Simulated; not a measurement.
HgPt (space group P4/mmm, No. 123). Coordinates: the geometry relaxed with the program, DFT PBEsol, scalar-relativistic, plane waves, PAW.

```cif
data_structure
_symmetry_space_group_name_H-M 'P 1'
_symmetry_Int_Tables_number 1
_cell_length_a 2.9771
_cell_length_b 2.9771
_cell_length_c 3.8718
_cell_angle_alpha 90.000
_cell_angle_beta 90.000
_cell_angle_gamma 90.000
_cell_volume 34.32
loop_
_atom_site_label
_atom_site_type_symbol
_atom_site_fract_x
_atom_site_fract_y
_atom_site_fract_z
_atom_site_occupancy
Hg1 Hg 0.00000 0.00000 0.00000 1
Pt1 Pt 0.50000 0.50000 0.50000 1
```

Bonds are taken as Hg–Hg below 3.3 Å, Hg–Pt below 3.2 Å and Pt–Pt below 3.3 Å; no other contact counts. Simplification: prune 0- and 1-connected atoms, fold 2-connected ones into links.

What net does this leave?

The result is a uninodal 12-connected, three-periodic net: Hg and Pt are 12-connected nodes. It is the fcu net, known from cubic close packing. It is a single net, without interpenetration.

```json
{"node": "Hg and Pt", "links": "12", "point symbol": "3²⁴·4³⁶·5⁶", "coordination sequence": "12 42 92 162 252"}
```

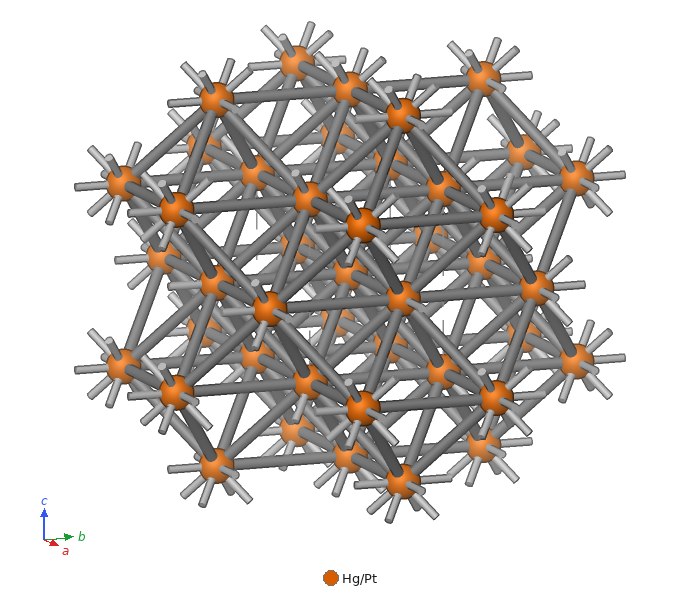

Nodes are coloured by topological kind. Edges to nodes outside the piece are drawn as stubs.

Time and hardware: a run of the PBEsol cell relaxation behind this (2 atoms in its input) needed 45 s on one thread of Arm Neoverse V2, with a peak memory of 0.44 GiB. Command: `dft run input.yaml --threads 1 --pin off --max-ram 3072MiB --backend cpu --events-out ev --progress --plain --runs-dir out`. The host was shared, and the program was a development build.
